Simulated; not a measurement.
## Two runs on SnO2

System: SnO2 (R3, 12 atoms in the cell).
Method of the first run: DFT LDA+D3(BJ), scalar-relativistic, plane waves, PAW, PAW set soft_1, no spin polarisation.

The structure derives from a Materials Project entry. Text and figures count atoms from 1; the logs count them from 0 in places.

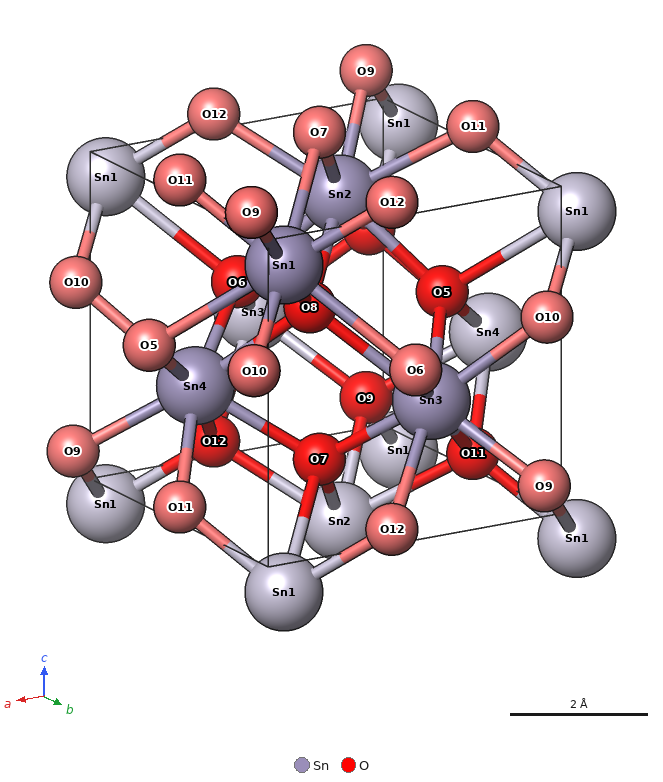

Fig. 1: The structure as given in the input (ball-and-stick view of the cell of the calculation, seen at an oblique angle; neighbours outside the cell are drawn fainter; atoms are numbered from 1 in the order of the input). An atom can appear more than once, as a periodic image.

Input file, the first run:
```yaml
crystal:
  lattice:
    - [3.5575294445, 2.0539405825, 2.9070862415]
    - [-3.5575294445, 2.0539405825, 2.9070862415]
    - [0.0, -4.1078811649, 2.9070862415]
  atoms:
    - { symbol: Sn, position: [0.8645024156, 0.8645024156, 0.8645024156] }
    - { symbol: Sn, position: [0.3680783239, 0.3614647935, 0.8648351196] }
    - { symbol: Sn, position: [0.3614647935, 0.8648351196, 0.3680783239] }
    - { symbol: Sn, position: [0.8648351196, 0.3680783239, 0.3614647935] }
    - { symbol: O, position: [0.1482366577, 0.5749259182, 0.5874740516] }
    - { symbol: O, position: [0.5874740516, 0.1482366577, 0.5749259182] }
    - { symbol: O, position: [0.5749259182, 0.5874740516, 0.1482366577] }
    - { symbol: O, position: [0.6384667632, 0.6384667632, 0.6384667632] }
    - { symbol: O, position: [0.1486459663, 0.1486459663, 0.1486459663] }
    - { symbol: O, position: [0.0992386245, 0.0827103003, 0.6388670654] }
    - { symbol: O, position: [0.0827103003, 0.6388670654, 0.0992386245] }
    - { symbol: O, position: [0.6388670654, 0.0992386245, 0.0827103003] }
basis:
  ecutwfc: 520.0
kpoints:
  mp_grid: { grid: [6, 6, 6] }
hamiltonian:
  xc: lda
  pseudopotentials: { kind: paw, paw: { folder: soft_1 } }
  dispersion: d3bj
scf:
  occupations: { method: gaussian, width: 0.05 }
output:
  forces: true
  stress: true
  eigenvalues: true
```

Launched with:
```bash
dft run input.yaml --threads 4 --pin off --max-ram 8192MiB --backend cpu --events-out ev --progress --plain --runs-dir out
```

Hardware: 4 threads of Intel Xeon (Granite Rapids), 32 GiB of memory available, shared host.

Output, shortened to warnings, some set-up lines, iterations and results (the first run):
```
Warning: [file] the record states the generating functional pbe (its physics header spells it `PBE`), which answers neither for hamiltonian.xc's functional nor for the lda family's — results may be inconsistent (PPs are generated against a specific XC)
Warning: [file] the record states the generating functional pbe (its physics header spells it `PBE`), which answers neither for hamiltonian.xc's functional nor for the lda family's — results may be inconsistent (PPs are generated against a specific XC)
Warning: the engine holds no damping parameters fitted to this dispersion correction and functional, so the run takes those fitted to pbe (hamiltonian.dispersion, under Limitations)
Basis set: ecut = 520 eV, 3407 PW (Γ)
Symmetry: 3 space group operations
k-points: 40 of 216 (time reversal used)
Initial density: superposition of atomic densities (chi_scale 0.1, normalization cell, long waves kept (reshape's long-wave potential 0.02 eV rms))
[...]
SCF iter   1: F=—  HF=-27963.453721 eV  |F-HF|=—  |Δ(HF+E_count)|=         —  Δρ=7.07e-2  dr2=5.04e0  ethr=3.10e-3  ⟨swp⟩=6.0  Hψ=10275  notcnv=0  defer=12
SCF iter   2: F=—  HF=-27962.427342 eV  |F-HF|=—  |Δ(HF+E_count)|=    1.03e0  Δρ=3.62e-2  dr2=1.35e0  ethr=3.10e-3  ⟨swp⟩=3.0  Hψ=5203  notcnv=0  defer=314
SCF iter   3: F=—  HF=-27962.039260 eV  |F-HF|=—  |Δ(HF+E_count)|=   3.88e-1  Δρ=5.02e-3  dr2=3.44e-2  ethr=1.30e-3  ⟨swp⟩=2.0  Hψ=3254  notcnv=0  defer=314
SCF iter   4: F=—  HF=-27962.033868 eV  |F-HF|=—  |Δ(HF+E_count)|=   5.39e-3  Δρ=1.15e-3  dr2=2.06e-3  ethr=3.31e-5  ⟨swp⟩=2.9  Hψ=4861  notcnv=0  defer=154
SCF iter   5: F=—  HF=-27962.034105 eV  |F-HF|=—  |Δ(HF+E_count)|=   2.37e-4  Δρ=2.68e-4  dr2=5.98e-5  ethr=1.98e-6  ⟨swp⟩=2.3  Hψ=3583  notcnv=0  defer=154
SCF iter   6: F=—  HF=-27962.034107 eV  |F-HF|=—  |Δ(HF+E_count)|=   2.77e-6  Δρ=9.61e-5  dr2=8.16e-6  ethr=5.75e-8  ⟨swp⟩=2.0  Hψ=4398  notcnv=0  defer=154
SCF iter   7: F=—  HF=-27962.034105 eV  |F-HF|=—  |Δ(HF+E_count)|=   2.02e-6  Δρ=1.36e-5  dr2=1.50e-7  ethr=7.84e-9  ⟨swp⟩=2.0  Hψ=4326  notcnv=0  defer=154
SCF iter   8: F=-27962.034105 eV  HF=-27962.034105 eV  |F-HF|=1.77e-9  |Δ(HF+E_count)|=   1.26e-7  Δρ=1.73e-6  dr2=4.71e-9  ethr=9.62e-11  ⟨swp⟩=12.9  Hψ=10795  notcnv=0
SCF 1 converged in 8 iterations: F = -27962.034105 eV  dr2 = 4.71e-9
SCF converged after 8 iterations
Free energy (F): -27962.034105 eV
Harris-Foulkes:  -27962.034105 eV  (|F-HF|=1.77e-9)
Internal energy: -27962.034105 eV  (E = F + TS)
E sigma→0 (E₀):  -27962.034105 eV
Fermi energy:    11.789358 eV
--- Per-component energies (eV) ---
  E_band       = -33.185530
  E_kinetic    = 2042.894108
  E_local      = -5325.505917  (includes V_loc(G=0)·N_el)
  E_nonlocal   = 1036.961507
  E_hartree    = 2473.779383
  E_xc         = -1064.460936
  E_vxc        = -1052.194022  (∫ρ·V_xc dr)
  E_paw        = -18134.560109  (= ΣΔE_a)
  E_vpaw       = -1682.904900  (= ΣTr[D̂ρ^β])
  E_aug_tail   = 0.002034  (compensation charges beyond the density's cutoff)
  E_ewald      = -8990.616878
  E_disp       = -3.002233  (pairwise vdW)
  E_core_change = 2.474936  (= ΣΔE_core)
  E_smearing   = -0.000000  (= −TS)
  E_closure    = 0.000000  (closes the sum)
  Σ components = -27962.034105   (vs F -27962.034105, Δ=0.00e0)
--- Forces (eV/Å), atoms counted from 1 ---
  atom   1  Sn     0.00000000     0.00000000     0.00373301
  atom   2  Sn     0.00505145     0.03867095    -0.00984129
  atom   3  Sn     0.03096430    -0.02371016    -0.00984129
  atom   4  Sn    -0.03601575    -0.01496079    -0.00984129
  atom   5  O     -0.00761208    -0.00763779    -0.01539439
  atom   6  O      0.01042056    -0.00277336    -0.01539439
  atom   7  O     -0.00280848     0.01041115    -0.01539439
  atom   8  O     -0.00000000     0.00000000     0.00432495
  atom   9  O      0.00000000    -0.00000000    -0.01164758
  atom  10  O     -0.00460627    -0.04973234     0.02643040
  atom  11  O     -0.04076634     0.02885532     0.02643040
  atom  12  O      0.04537261     0.02087702     0.02643040
  max |Σ_I F_I| component: 5.45e-6 eV/Å
--- Stress (GPa, compression-positive) ---
        0.244697       0.000000      -0.000000
       -0.000000       0.244697      -0.000000
       -0.000000      -0.000000      -0.014713
  P = ⅓ Tr σ = 0.1582 GPa (1.582 kbar)
```

For the second run the input was changed thus:
```diff
-    - { symbol: Sn, position: [0.3680783239, 0.3614647935, 0.8648351196] }
-    - { symbol: Sn, position: [0.3614647935, 0.8648351196, 0.3680783239] }
-    - { symbol: Sn, position: [0.8648351196, 0.3680783239, 0.3614647935] }
-    - { symbol: O, position: [0.1482366577, 0.5749259182, 0.5874740516] }
-    - { symbol: O, position: [0.5874740516, 0.1482366577, 0.5749259182] }
-    - { symbol: O, position: [0.5749259182, 0.5874740516, 0.1482366577] }
+    - { symbol: Sn, position: [0.3669760689, 0.3625670485, 0.8648351196] }
+    - { symbol: Sn, position: [0.3625670485, 0.8648351196, 0.3669760689] }
+    - { symbol: Sn, position: [0.8648351196, 0.3669760689, 0.3625670485] }
+    - { symbol: O, position: [0.1482366577, 0.5770172738, 0.585382696] }
+    - { symbol: O, position: [0.585382696, 0.1482366577, 0.5770172738] }
+    - { symbol: O, position: [0.5770172738, 0.585382696, 0.1482366577] }
-    - { symbol: O, position: [0.0992386245, 0.0827103003, 0.6388670654] }
-    - { symbol: O, position: [0.0827103003, 0.6388670654, 0.0992386245] }
-    - { symbol: O, position: [0.6388670654, 0.0992386245, 0.0827103003] }
+    - { symbol: O, position: [0.0964839038, 0.085465021, 0.6388670654] }
+    - { symbol: O, position: [0.085465021, 0.6388670654, 0.0964839038] }
+    - { symbol: O, position: [0.6388670654, 0.0964839038, 0.085465021] }
+  xc_grid: 3
+  initial_density: { chi_scale: 0.0 }
+  convergence: { dr2_threshold: 1.0e-06 }
```

How does the second run compare with the first run?

With the same functional and potentials, the second run lies 0.01 meV per atom higher (other lines of the input change too). The largest force goes from 0.057 to 0.024 eV/Å. The number of SCF iterations is the same.

Output, shortened to warnings, some set-up lines, iterations and results (the second run):
```
Warning: [file] the record states the generating functional pbe (its physics header spells it `PBE`), which answers neither for hamiltonian.xc's functional nor for the lda family's — results may be inconsistent (PPs are generated against a specific XC)
Warning: [file] the record states the generating functional pbe (its physics header spells it `PBE`), which answers neither for hamiltonian.xc's functional nor for the lda family's — results may be inconsistent (PPs are generated against a specific XC)
Warning: the engine holds no damping parameters fitted to this dispersion correction and functional, so the run takes those fitted to pbe (hamiltonian.dispersion, under Limitations)
Warning: scf.convergence.dr2_threshold = 1e-6 eV is looser than this run's default, which is 1e-7 eV or tighter. The error in the forces grows as the threshold's square root, so leave the key out unless less accurate forces are enough
Warning: output.stress: scf.convergence.dr2_threshold = 1e-6 eV is looser than the 1.2e-9 eV advised for a printed stress (1e-10 eV for each atom of the cell: 12). What an SCF threshold leaves in a stress goes as its square root, and in the free energy as the threshold itself, and one threshold admits the most on a small cell: of the crystals measured, under no hybrid functional and no lock of …
Basis set: ecut = 520 eV, 3407 PW (Γ), exchange–correlation on 120×120×120 points (27 copies of the dense FFT grid, shifted against one another)
Symmetry: 3 space group operations
k-points: 40 of 216 (time reversal used)
Initial density: superposition of atomic densities (chi_scale 0, normalization cell)
[...]
SCF iter   1: F=—  HF=-27973.420245 eV  |F-HF|=—  |Δ(HF+E_count)|=         —  Δρ=1.71e-1  dr2=3.71e1  ethr=3.10e-3  ⟨swp⟩=6.0  Hψ=9826  notcnv=0  defer=5
SCF iter   2: F=—  HF=-27962.610695 eV  |F-HF|=—  |Δ(HF+E_count)|=    1.08e1  Δρ=5.04e-2  dr2=1.58e0  ethr=3.10e-3  ⟨swp⟩=3.2  Hψ=5429  notcnv=0  defer=314
SCF iter   3: F=—  HF=-27962.189827 eV  |F-HF|=—  |Δ(HF+E_count)|=   4.21e-1  Δρ=2.63e-2  dr2=4.99e-1  ethr=1.52e-3  ⟨swp⟩=2.0  Hψ=3126  notcnv=0  defer=314
SCF iter   4: F=—  HF=-27962.033104 eV  |F-HF|=—  |Δ(HF+E_count)|=   1.57e-1  Δρ=2.09e-3  dr2=3.80e-3  ethr=4.80e-4  ⟨swp⟩=3.0  Hψ=3684  notcnv=0  defer=314
SCF iter   5: F=—  HF=-27962.033954 eV  |F-HF|=—  |Δ(HF+E_count)|=   8.50e-4  Δρ=6.63e-4  dr2=4.23e-4  ethr=3.65e-6  ⟨swp⟩=2.3  Hψ=3944  notcnv=0  defer=154
SCF iter   6: F=—  HF=-27962.033929 eV  |F-HF|=—  |Δ(HF+E_count)|=   2.49e-5  Δρ=1.64e-4  dr2=3.01e-5  ethr=4.07e-7  ⟨swp⟩=2.0  Hψ=4130  notcnv=0  defer=154
SCF iter   7: F=—  HF=-27962.033929 eV  |F-HF|=—  |Δ(HF+E_count)|=   1.76e-7  Δρ=4.48e-5  dr2=1.58e-6  ethr=2.90e-8  ⟨swp⟩=3.0  Hψ=4495  notcnv=0  defer=154
SCF iter   8: F=-27962.033929 eV  HF=-27962.033929 eV  |F-HF|=6.72e-9  |Δ(HF+E_count)|=   3.25e-7  Δρ=4.72e-6  dr2=1.72e-8  ethr=9.62e-10  ⟨swp⟩=13.4  Hψ=11176  notcnv=0
SCF 1 converged in 8 iterations: F = -27962.033929 eV  dr2 = 1.72e-8
SCF converged after 8 iterations
Free energy (F): -27962.033929 eV
Harris-Foulkes:  -27962.033929 eV  (|F-HF|=6.72e-9)
Internal energy: -27962.033929 eV  (E = F + TS)
E sigma→0 (E₀):  -27962.033929 eV
Fermi energy:    11.785101 eV
--- Per-component energies (eV) ---
  E_band       = -33.053490
  E_kinetic    = 2042.813014
  E_local      = -5323.892647  (includes V_loc(G=0)·N_el)
  E_nonlocal   = 1036.928405
  E_hartree    = 2473.075696
  E_xc         = -1064.442767
  E_vxc        = -1052.171804  (∫ρ·V_xc dr)
  E_paw        = -18134.536419  (= ΣΔE_a)
  E_vpaw       = -1682.881395  (= ΣTr[D̂ρ^β])
  E_aug_tail   = 0.002051  (compensation charges beyond the density's cutoff)
  E_ewald      = -8991.454016
  E_disp       = -3.002183  (pairwise vdW)
  E_core_change = 2.474936  (= ΣΔE_core)
  E_smearing   = -0.000000  (= −TS)
  E_closure    = -0.000000  (closes the sum)
  Σ components = -27962.033929   (vs F -27962.033929, Δ=0.00e0)
--- Forces (eV/Å), atoms counted from 1 ---
  atom   1  Sn     0.00000000     0.00000000     0.00307114
  atom   2  Sn     0.00753337     0.01707799    -0.00438773
  atom   3  Sn     0.01102329    -0.01506308    -0.00438773
  atom   4  Sn    -0.01855666    -0.00201490    -0.00438773
  atom   5  O     -0.00181906    -0.00374756    -0.00734569
  atom   6  O      0.00415501     0.00029842    -0.00734569
  atom   7  O     -0.00233595     0.00344913    -0.00734569
  atom   8  O     -0.00000000     0.00000000     0.00138539
  atom   9  O      0.00000000    -0.00000000    -0.00445859
  atom  10  O      0.00074416    -0.02124326     0.01173377
  atom  11  O     -0.01876929     0.00997716     0.01173377
  atom  12  O      0.01802512     0.01126610     0.01173377
  max |Σ_I F_I| component: 1.02e-6 eV/Å
--- Stress (GPa, compression-positive) ---
        0.103295       0.000000      -0.000000
       -0.000000       0.103295      -0.000000
       -0.000000      -0.000000      -0.018678
  P = ⅓ Tr σ = 0.0626 GPa (0.626 kbar)
```

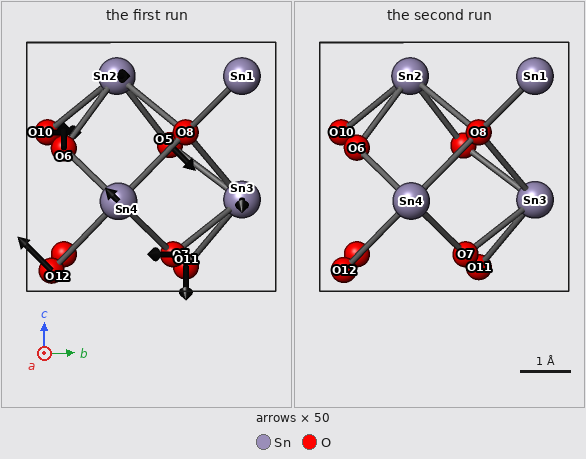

Fig. 2: The two input geometries at one scale (ball-and-stick view of the cell of the calculation, along the a axis). The black arrows on the first give the shifts of the atoms relative to the cell, magnified 50 times. The largest moves, 0.020 Å, are those of O atoms. By element the largest moves are O 0.020 Å, Sn 0.008 Å. The cell stays as it was. Among the contacts that change: O–Sn 2.324 → 2.302 Å, O–Sn 2.191 → 2.213 Å, O–Sn 2.121 → 2.114 Å, O–Sn 2.080 → 2.086 Å.

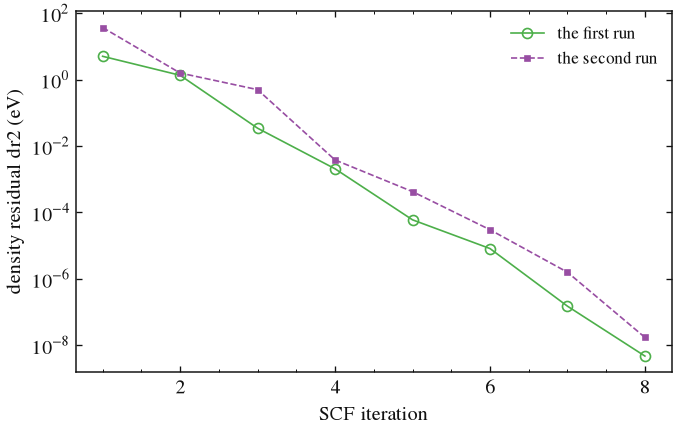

Fig. 3: Convergence of the two runs: density residual dr2 against the SCF iteration. The first run takes 8 iterations in all, and the second run takes 8.

The two runs side by side:

```csv
quantity,the first run,the second run
outcome,converged,converged
free energy per atom (eV),−2330.1695,−2330.1695
gap on the mesh (eV),0.94,0.93
pressure (GPa),0.16,0.06
largest force (eV/Å),0.057,0.024
SCF iterations,8,8
irreducible k-points,40,40
plane waves at Γ,3407,3407
wall time (shared host),5.7 s,6.1 s
```

For the first run: Warnings: the PAW datasets were made with another functional; the dispersion correction has no parameters fitted for this combination and takes those fitted for PBE. For the second run: Warnings: the SCF threshold is loose for the printed forces; the PAW datasets were made with another functional; the SCF threshold is looser than advised for the printed stress; the dispersion correction has no parameters fitted for this combination and takes those fitted for PBE.
